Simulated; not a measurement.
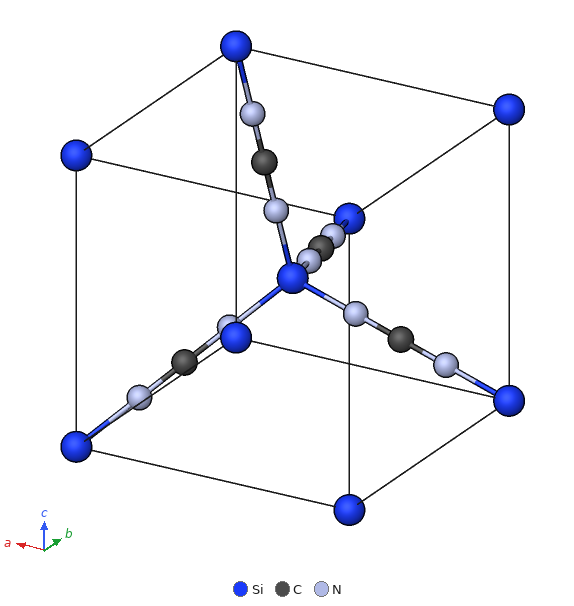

This ball-and-stick model is shown from a general direction. The box is the unit cell; atoms on or close to its faces, edges and corners are drawn wherever they repeat.

SiC₂N₄, a = 6.65 Å, b = 6.69 Å, c = 6.69 Å, α = 90.00°, β = 90.00°, γ = 90.00°.

The calculation used DFT PBE, scalar-relativistic, plane waves, PAW, with a basis cut at 420 eV, a 4×4×4 sampling of the Brillouin zone, Gaussian smearing of 0.05 eV, no spin polarisation.

> How large a gap does the method give, if there is one?

An insulator at this level, with a gap of 4.27 eV on the k-mesh (the true edges may lie between mesh points, so the gap can be somewhat smaller).

> Would the cell expand or shrink if it could?

The computed pressure is 0.6 GPa (compressed: it would expand).

Origin of the cell: a structure as deposited in the Crystallography Open Database. The cell was then strained or its atoms displaced on purpose. The program was used for an electronic-structure calculation on it.

Run time: the PBE single point behind this (14 atoms in its input) took 6.4 s of wall time on 4 threads of Intel Xeon at 2.7 GHz, with a peak memory of 0.77 GiB. The host was shared, and the program was a development build.
